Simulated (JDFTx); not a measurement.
**As: geometry relaxation (part 3 of 4)**

The same run, continued: As (R-3m, 2 atoms in the cell); Kohn-Sham DFT of a periodic cell, PBEsol, PseudoDojo-SR-PBEsol-0.4.1-standard, no spin polarisation (JDFTx 1.7.0 (patched build)); cutoff 1142.88 eV, 7×7×7 k-mesh, fermi-dirac of 0.05 eV. The structure derives from an entry of the Crystallography Open Database.

Geometry of the input (Å; fractional positions):
```
1.8808  1.0859  3.5141
-1.8808  1.0859  3.5141
0.0000  -2.1718  3.5141
As 0.2260  0.2260  0.2260
As 0.7740  0.7740  0.7740
```

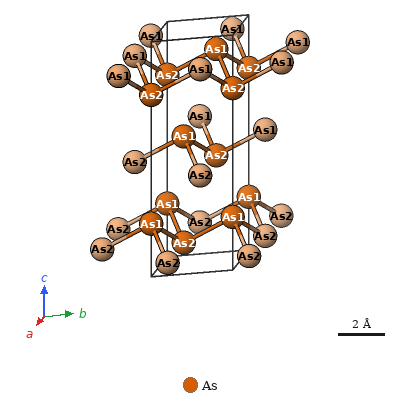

*The input geometry (ball-and-stick view of the cell 3 times as large as that of the calculation, set on its symmetry axes, seen slightly off an axis; neighbours outside the cell are drawn fainter; atoms are numbered from 1 in the order of the input).*

The program's output, continued
```
-------- Electronic minimization -----------
Will mix electronic density at each iteration.
	FillingsUpdate:  mu: +0.414828234  nElectrons: 30.000000
	FillingsUpdate:  mu: +0.425960475  nElectrons: 30.000000
SCF: Cycle:  0   F: -191.893917381997795   dF: -3.662e-01   |Residual|: 2.880e-01   |deigs|: 1.638e-02
	FillingsUpdate:  mu: +0.420808804  nElectrons: 30.000000
SCF: Cycle:  1   F: -191.942667931886831   dF: -4.875e-02   |Residual|: 9.326e-02   |deigs|: 4.070e-03
	FillingsUpdate:  mu: +0.419824216  nElectrons: 30.000000
[... 10 further cycles ...]
SCF: Cycle: 12   F: -191.945969210296226   dF: -5.466e-10   |Residual|: 4.924e-07   |deigs|: 5.374e-06
	FillingsUpdate:  mu: +0.419670398  nElectrons: 30.000000
SCF: Cycle: 13   F: -191.945969210599230   dF: -3.030e-10   |Residual|: 9.754e-07   |deigs|: 8.051e-07
SCF: Converged (|Delta E|<1.000000e-09 for 2 iters).

Setting wave functions to eigenvectors of Hamiltonian
LatticeMinimize: 	Wolfe criterion not satisfied: alpha: 1  (E-E0)/|gdotd0|: 2.37014  gdotd/gdotd0: -5.76798 (taking cubic step)

-------- Electronic minimization -----------
Will mix electronic density at each iteration.
	FillingsUpdate:  mu: +0.419670398  nElectrons: 30.000000
	FillingsUpdate:  mu: +0.415396881  nElectrons: 30.000000
SCF: Cycle:  0   F: -191.946011305038496   dF: -4.124e-04   |Residual|: 3.197e-03   |deigs|: 4.741e-04
	FillingsUpdate:  mu: +0.415521552  nElectrons: 30.000000
SCF: Cycle:  1   F: -191.946026793060099   dF: -1.549e-05   |Residual|: 1.406e-03   |deigs|: 2.238e-04
	FillingsUpdate:  mu: +0.415606864  nElectrons: 30.000000
[... 6 further cycles ...]
SCF: Cycle:  8   F: -191.946029695901046   dF: -8.459e-10   |Residual|: 1.034e-06   |deigs|: 6.334e-07
	FillingsUpdate:  mu: +0.415647988  nElectrons: 30.000000
SCF: Cycle:  9   F: -191.946029696483947   dF: -5.829e-10   |Residual|: 5.802e-07   |deigs|: 1.018e-06
SCF: Converged (|Delta E|<1.000000e-09 for 2 iters).

Setting wave functions to eigenvectors of Hamiltonian
# Lattice vectors:
R =
[      3.58667     -3.58667            0  ]
[      2.07076      2.07076     -4.14153  ]
[      6.31282      6.31282      6.31282  ]
unit cell volume = 281.317

# Strain tensor in Cartesian coordinates:
[   0.00913759            0            0  ]
[            0   0.00913759   2.4968e-13  ]
[            0  2.49106e-13   -0.0493623  ]

# Stress tensor in Cartesian coordinates [Eh/a0^3]:
[  6.83959e-07            0            0  ]
[            0  6.83959e-07            0  ]
[            0            0 -1.36529e-05  ]

# Ionic positions in lattice coordinates:
ion As   0.229592469095447   0.229592469095447   0.229592469095360 1
ion As   0.770407530904553   0.770407530904553   0.770407530904640 1

# Forces in Cartesian coordinates:
force As  -0.000000000000000  -0.000000000000000   0.001531592326195 1
force As  -0.000000000000000   0.000000000000001  -0.001531592326194 1

# Energy components:
   Eewald =     -121.6509658528878219
       EH =       58.6245790672860068
     Eloc =     -149.6490407017922450
      Enl =     -104.5374525482496608
      Exc =      -47.0177491830183456
 Exc_core =       19.9206482317568536
       KE =      152.3639705188974744
-------------------------------------
     Etot =     -191.9460104680077279
       TS =        0.0000192284762267
-------------------------------------
        F =     -191.9460296964839472

LatticeMinimize: Iter:   8  F: -191.946029696483947  |grad|_K:  2.243e-03  alpha:  1.493e-01  linmin: -6.345e-03

#--- Lowdin population analysis ---
# oxidation-state As +0.037 +0.037

-------- Electronic minimization -----------
Will mix electronic density at each iteration.
	FillingsUpdate:  mu: +0.415647988  nElectrons: 30.000000
	FillingsUpdate:  mu: +0.424369446  nElectrons: 30.000000
SCF: Cycle:  0   F: -191.896501468116014   dF: -3.574e-01   |Residual|: 2.811e-01   |deigs|: 1.590e-02
	FillingsUpdate:  mu: +0.418935181  nElectrons: 30.000000
SCF: Cycle:  1   F: -191.942833392903367   dF: -4.633e-02   |Residual|: 9.208e-02   |deigs|: 3.945e-03
	FillingsUpdate:  mu: +0.417950800  nElectrons: 30.000000
[... 10 further cycles ...]
SCF: Cycle: 12   F: -191.946002140936486   dF: -6.338e-10   |Residual|: 6.013e-07   |deigs|: 4.885e-07
	FillingsUpdate:  mu: +0.417817312  nElectrons: 30.000000
SCF: Cycle: 13   F: -191.946002141205184   dF: -2.687e-10   |Residual|: 1.270e-06   |deigs|: 3.733e-07
SCF: Converged (|Delta E|<1.000000e-09 for 2 iters).

Setting wave functions to eigenvectors of Hamiltonian
LatticeMinimize: 	Wolfe criterion not satisfied: alpha: 1  (E-E0)/|gdotd0|: 1.03431  gdotd/gdotd0: -3.01648 (taking cubic step)

-------- Electronic minimization -----------
Will mix electronic density at each iteration.
	FillingsUpdate:  mu: +0.417817312  nElectrons: 30.000000
	FillingsUpdate:  mu: +0.416044562  nElectrons: 30.000000
SCF: Cycle:  0   F: -191.946020894797584   dF: -2.317e-04   |Residual|: 2.556e-03   |deigs|: 3.234e-04
	FillingsUpdate:  mu: +0.416126637  nElectrons: 30.000000
SCF: Cycle:  1   F: -191.946030753991352   dF: -9.859e-06   |Residual|: 1.066e-03   |deigs|: 1.268e-04
	FillingsUpdate:  mu: +0.416178982  nElectrons: 30.000000
[... 6 further cycles ...]
SCF: Cycle:  8   F: -191.946032378097698   dF: -4.008e-10   |Residual|: 5.799e-07   |deigs|: 2.411e-07
	FillingsUpdate:  mu: +0.416207335  nElectrons: 30.000000
SCF: Cycle:  9   F: -191.946032378342181   dF: -2.445e-10   |Residual|: 3.941e-07   |deigs|: 3.691e-07
SCF: Converged (|Delta E|<1.000000e-09 for 2 iters).

Setting wave functions to eigenvectors of Hamiltonian
# Lattice vectors:
R =
[       3.5884      -3.5884            0  ]
[      2.07176      2.07176     -4.14353  ]
[      6.29869      6.29869      6.29869  ]
unit cell volume = 280.958

# Strain tensor in Cartesian coordinates:
[   0.00962442            0            0  ]
[            0   0.00962442  2.60698e-13  ]
[            0  2.60077e-13   -0.0514899  ]

# Stress tensor in Cartesian coordinates [Eh/a0^3]:
[  3.24503e-06            0            0  ]
[            0  3.24503e-06            0  ]
[            0            0  -1.4784e-05  ]

# Ionic positions in lattice coordinates:
ion As   0.229843500430000   0.229843500430000   0.229843500429907 1
ion As   0.770156499570000   0.770156499570000   0.770156499570092 1

# Forces in Cartesian coordinates:
force As  -0.000000000000000  -0.000000000000001   0.001035298599101 1
force As   0.000000000000000   0.000000000000001  -0.001035298599101 1

# Energy components:
   Eewald =     -121.7373812770271257
       EH =       58.5596247503098581
     Eloc =     -149.4972935713505819
      Enl =     -104.5383003682232754
      Exc =      -47.0178280145495435
 Exc_core =       19.9206481103360744
       KE =      152.3645156799994709
-------------------------------------
     Etot =     -191.9460146905051090
       TS =        0.0000176878370858
-------------------------------------
        F =     -191.9460323783421813

LatticeMinimize: Iter:   9  F: -191.946032378342181  |grad|_K:  1.605e-03  alpha:  2.418e-01  linmin: -6.160e-03

#--- Lowdin population analysis ---
# oxidation-state As +0.037 +0.037

-------- Electronic minimization -----------
Will mix electronic density at each iteration.
	FillingsUpdate:  mu: +0.416207335  nElectrons: 30.000000
	FillingsUpdate:  mu: +0.417732030  nElectrons: 30.000000
SCF: Cycle:  0   F: -191.946023617824636   dF: -6.523e-05   |Residual|: 1.372e-03   |deigs|: 9.265e-05
	FillingsUpdate:  mu: +0.417685566  nElectrons: 30.000000
SCF: Cycle:  1   F: -191.946026501795586   dF: -2.884e-06   |Residual|: 5.609e-04   |deigs|: 7.736e-05
	FillingsUpdate:  mu: +0.417656995  nElectrons: 30.000000
[... 4 further cycles ...]
SCF: Cycle:  6   F: -191.946026969055879   dF: -9.128e-10   |Residual|: 1.338e-06   |deigs|: 4.678e-07
	FillingsUpdate:  mu: +0.417641636  nElectrons: 30.000000
SCF: Cycle:  7   F: -191.946026969358655   dF: -3.028e-10   |Residual|: 6.463e-07   |deigs|: 2.031e-07
SCF: Converged (|Delta E|<1.000000e-09 for 2 iters).

Setting wave functions to eigenvectors of Hamiltonian
LatticeMinimize: 	Wolfe criterion not satisfied: alpha: 1  (E-E0)/|gdotd0|: 1.92312  gdotd/gdotd0: -4.71567 (taking cubic step)

-------- Electronic minimization -----------
Will mix electronic density at each iteration.
	FillingsUpdate:  mu: +0.417641636  nElectrons: 30.000000
	FillingsUpdate:  mu: +0.416373549  nElectrons: 30.000000
SCF: Cycle:  0   F: -191.946030137836033   dF: -4.518e-05   |Residual|: 1.150e-03   |deigs|: 6.459e-05
	FillingsUpdate:  mu: +0.416412669  nElectrons: 30.000000
SCF: Cycle:  1   F: -191.946032194087650   dF: -2.056e-06   |Residual|: 4.668e-04   |deigs|: 6.515e-05
	FillingsUpdate:  mu: +0.416436698  nElectrons: 30.000000
[... 4 further cycles ...]
SCF: Cycle:  6   F: -191.946032525205140   dF: -6.142e-10   |Residual|: 1.150e-06   |deigs|: 2.556e-07
	FillingsUpdate:  mu: +0.416449835  nElectrons: 30.000000
SCF: Cycle:  7   F: -191.946032525433338   dF: -2.282e-10   |Residual|: 5.997e-07   |deigs|: 2.174e-07
SCF: Converged (|Delta E|<1.000000e-09 for 2 iters).

Setting wave functions to eigenvectors of Hamiltonian
# Lattice vectors:
R =
[      3.58857     -3.58857            0  ]
[      2.07186      2.07186     -4.14373  ]
[      6.29515      6.29515      6.29515  ]
unit cell volume = 280.828

# Strain tensor in Cartesian coordinates:
[   0.00967351            0            0  ]
[            0   0.00967351  2.63395e-13  ]
[            0  2.62748e-13   -0.0520236  ]

# Stress tensor in Cartesian coordinates [Eh/a0^3]:
[  3.43751e-06            0            0  ]
[            0  3.43751e-06            0  ]
[            0            0 -1.51717e-05  ]

# Ionic positions in lattice coordinates:
ion As   0.229915177961037   0.229915177961037   0.229915177960944 1
ion As   0.770084822038963   0.770084822038963   0.770084822039056 1

# Forces in Cartesian coordinates:
force As  -0.000000000000000   0.000000000000000   0.000893648657371 1
force As   0.000000000000000  -0.000000000000000  -0.000893648657371 1

# Energy components:
   Eewald =     -121.7655725218277212
       EH =       58.5392750516277118
     Eloc =     -149.4487549071247088
      Enl =     -104.5384866221535134
      Exc =      -47.0179311805313063
 Exc_core =       19.9206481118568064
       KE =      152.3648069108956804
-------------------------------------
     Etot =     -191.9460151572571078
       TS =        0.0000173681762246
-------------------------------------
        F =     -191.9460325254333384

LatticeMinimize: Iter:  10  F: -191.946032525433338  |grad|_K:  1.433e-03  alpha:  1.655e-01  linmin: -1.142e-03

#--- Lowdin population analysis ---
# oxidation-state As +0.037 +0.037

-------- Electronic minimization -----------
Will mix electronic density at each iteration.
	FillingsUpdate:  mu: +0.416449835  nElectrons: 30.000000
	FillingsUpdate:  mu: +0.417356964  nElectrons: 30.000000
SCF: Cycle:  0   F: -191.946031962052501   dF: -4.376e-05   |Residual|: 1.156e-03   |deigs|: 7.020e-05
	FillingsUpdate:  mu: +0.417323575  nElectrons: 30.000000
SCF: Cycle:  1   F: -191.946034051642215   dF: -2.090e-06   |Residual|: 4.421e-04   |deigs|: 4.992e-05
	FillingsUpdate:  mu: +0.417304673  nElectrons: 30.000000
[... 4 further cycles ...]
SCF: Cycle:  6   F: -191.946034357734021   dF: -5.268e-10   |Residual|: 1.111e-06   |deigs|: 3.814e-07
	FillingsUpdate:  mu: +0.417293708  nElectrons: 30.000000
SCF: Cycle:  7   F: -191.946034357942835   dF: -2.088e-10   |Residual|: 6.780e-07   |deigs|: 2.480e-07
SCF: Converged (|Delta E|<1.000000e-09 for 2 iters).

Setting wave functions to eigenvectors of Hamiltonian
# Lattice vectors:
R =
[      3.58814     -3.58814            0  ]
[      2.07161      2.07161     -4.14323  ]
[      6.28758      6.28758      6.28758  ]
unit cell volume = 280.422

# Strain tensor in Cartesian coordinates:
[   0.00955153            0            0  ]
[            0   0.00955153  2.69092e-13  ]
[            0  2.68667e-13    -0.053163  ]

# Stress tensor in Cartesian coordinates [Eh/a0^3]:
[  4.75251e-06            0            0  ]
[            0  4.75251e-06            0  ]
[            0            0 -1.18401e-05  ]

# Ionic positions in lattice coordinates:
ion As   0.230308673692084   0.230308673692084   0.230308673691982 1
ion As   0.769691326307916   0.769691326307916   0.769691326308018 1

# Forces in Cartesian coordinates:
force As  -0.000000000000000  -0.000000000000001  -0.000067167056273 1
force As   0.000000000000000   0.000000000000001   0.000067167056273 1

# Energy components:
   Eewald =     -121.8683074851622479
       EH =       58.4616524673661075
     Eloc =     -149.2678587606935423
      Enl =     -104.5395344595585243
      Exc =      -47.0179357755342551
 Exc_core =       19.9206482275017933
       KE =      152.3653182054805768
-------------------------------------
     Etot =     -191.9460175806001700
       TS =        0.0000167773426770
-------------------------------------
        F =     -191.9460343579428354

LatticeMinimize: Iter:  11  F: -191.946034357942835  |grad|_K:  5.842e-04  alpha:  1.000e+00  linmin:  1.155e-01

#--- Lowdin population analysis ---
# oxidation-state As +0.036 +0.036

-------- Electronic minimization -----------
Will mix electronic density at each iteration.
	FillingsUpdate:  mu: +0.417293708  nElectrons: 30.000000
	FillingsUpdate:  mu: +0.416983668  nElectrons: 30.000000
SCF: Cycle:  0   F: -191.946038707633846   dF: -1.852e-06   |Residual|: 1.629e-04   |deigs|: 1.194e-06
	FillingsUpdate:  mu: +0.416991710  nElectrons: 30.000000
SCF: Cycle:  1   F: -191.946038796581632   dF: -8.895e-08   |Residual|: 7.794e-05   |deigs|: 1.682e-05
	FillingsUpdate:  mu: +0.416997840  nElectrons: 30.000000
[... 2 further cycles ...]
SCF: Cycle:  4   F: -191.946038815742440   dF: -9.144e-10   |Residual|: 3.485e-06   |deigs|: 7.743e-07
	FillingsUpdate:  mu: +0.416999903  nElectrons: 30.000000
SCF: Cycle:  5   F: -191.946038815999088   dF: -2.566e-10   |Residual|: 1.224e-06   |deigs|: 2.861e-07
SCF: Converged (|Delta E|<1.000000e-09 for 2 iters).

Setting wave functions to eigenvectors of Hamiltonian
# Lattice vectors:
R =
[      3.58716     -3.58716            0  ]
[      2.07105      2.07105     -4.14209  ]
[      6.29544      6.29544      6.29544  ]
unit cell volume = 280.619

# Strain tensor in Cartesian coordinates:
[   0.00927531            0            0  ]
[            0   0.00927531  2.62951e-13  ]
[            0  2.62533e-13     -0.05198  ]

# Stress tensor in Cartesian coordinates [Eh/a0^3]:
[  4.45745e-06            0            0  ]
[            0  4.45745e-06            0  ]
[            0            0 -8.93162e-06  ]

# Ionic positions in lattice coordinates:
ion As   0.230275620377667   0.230275620377667   0.230275620377565 1
ion As   0.769724379622333   0.769724379622333   0.769724379622435 1

# Forces in Cartesian coordinates:
force As  -0.000000000000000  -0.000000000000001  -0.000114374618282 1
force As  -0.000000000000000   0.000000000000000   0.000114374618282 1

# Energy components:
   Eewald =     -121.8323888691000434
       EH =       58.4861695060500750
     Eloc =     -149.3280728655094549
      Enl =     -104.5394292373119214
      Exc =      -47.0176496171776179
 Exc_core =       19.9206481977653205
       KE =      152.3647015448404431
-------------------------------------
     Etot =     -191.9460213404431670
       TS =        0.0000174755559130
-------------------------------------
        F =     -191.9460388159990885

LatticeMinimize: Iter:  12  F: -191.946038815999088  |grad|_K:  4.906e-04  alpha:  1.000e+00  linmin: -8.169e-01

#--- Lowdin population analysis ---
# oxidation-state As +0.036 +0.036

-------- Electronic minimization -----------
Will mix electronic density at each iteration.
	FillingsUpdate:  mu: +0.416999903  nElectrons: 30.000000
	FillingsUpdate:  mu: +0.417204128  nElectrons: 30.000000
SCF: Cycle:  0   F: -191.946045907520499   dF: -1.587e-05   |Residual|: 4.001e-04   |deigs|: 1.193e-05
	FillingsUpdate:  mu: +0.417218866  nElectrons: 30.000000
SCF: Cycle:  1   F: -191.946046134295699   dF: -2.268e-07   |Residual|: 2.212e-04   |deigs|: 2.244e-05
	FillingsUpdate:  mu: +0.417232716  nElectrons: 30.000000
[... 3 further cycles ...]
SCF: Cycle:  5   F: -191.946046202633028   dF: -8.934e-10   |Residual|: 2.546e-06   |deigs|: 3.242e-07
	FillingsUpdate:  mu: +0.417235633  nElectrons: 30.000000
SCF: Cycle:  6   F: -191.946046203000463   dF: -3.674e-10   |Residual|: 1.149e-06   |deigs|: 2.779e-07
SCF: Converged (|Delta E|<1.000000e-09 for 2 iters).

Setting wave functions to eigenvectors of Hamiltonian
# Lattice vectors:
R =
[      3.58181     -3.58181            0  ]
[      2.06796      2.06796     -4.13592  ]
[      6.31717      6.31717      6.31717  ]
unit cell volume = 280.749

# Strain tensor in Cartesian coordinates:
[   0.00777039            0            0  ]
[            0   0.00777039  2.45622e-13  ]
[            0  2.45318e-13   -0.0487078  ]
```

Launch command: `jdftx -c 1 -i As.in -o As.out`.
